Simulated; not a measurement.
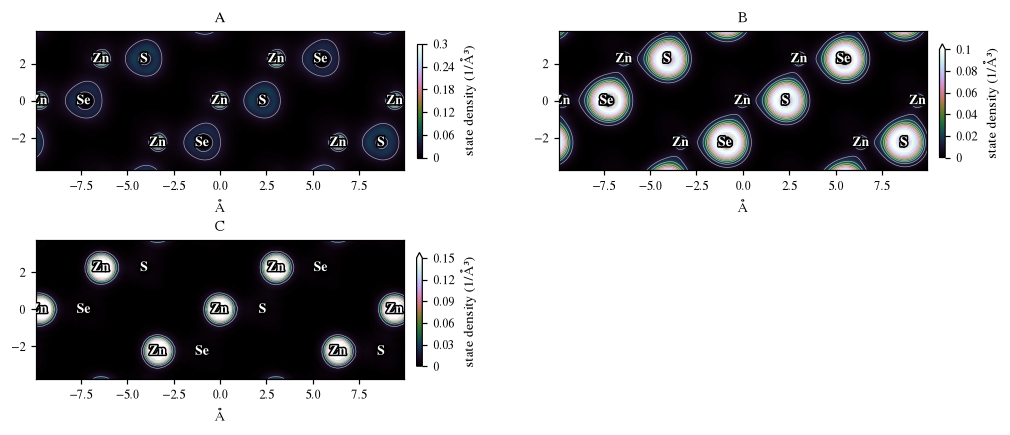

Zn$_{2}$SeS: densities of the states in three energy windows, on the (110) plane of the conventional cell.

Space group R3m; the calculation finds a residual pressure of about 2 GPa at this fixed cell. The cell comes from a database of computed structures, not from a measurement.

Level of theory: DFT PBE, scalar-relativistic, plane waves, PAW.

Core electrons are frozen (PAW), so the fields are smoothed inside the atomic spheres.

### Match the panels to the energy ranges (zero at the valence-band maximum): −13.4 to −12.2 eV, −6.7 to −5.8 eV and −5.5 to 0.0 eV.

Panel A: −5.5 to 0.0 eV, the whole upper valence band, mainly Se 4p (40 %), S 3p (40 %) and Zn 3d (10 %).
Panel B: −13.4 to −12.2 eV, a separate group of bands (semicore or deep states), mainly Se 4s (45 %), S 3s (45 %) and Zn 4s (10 %).
Panel C: −6.7 to −5.8 eV, a separate group of bands, mainly Zn 3d (95 %).
The characters are Löwdin shares on a minimal set of atomic orbitals.

Run time: 26 s on 1 thread of Arm Neoverse V1 (shared host), peak memory 0.52 GiB.
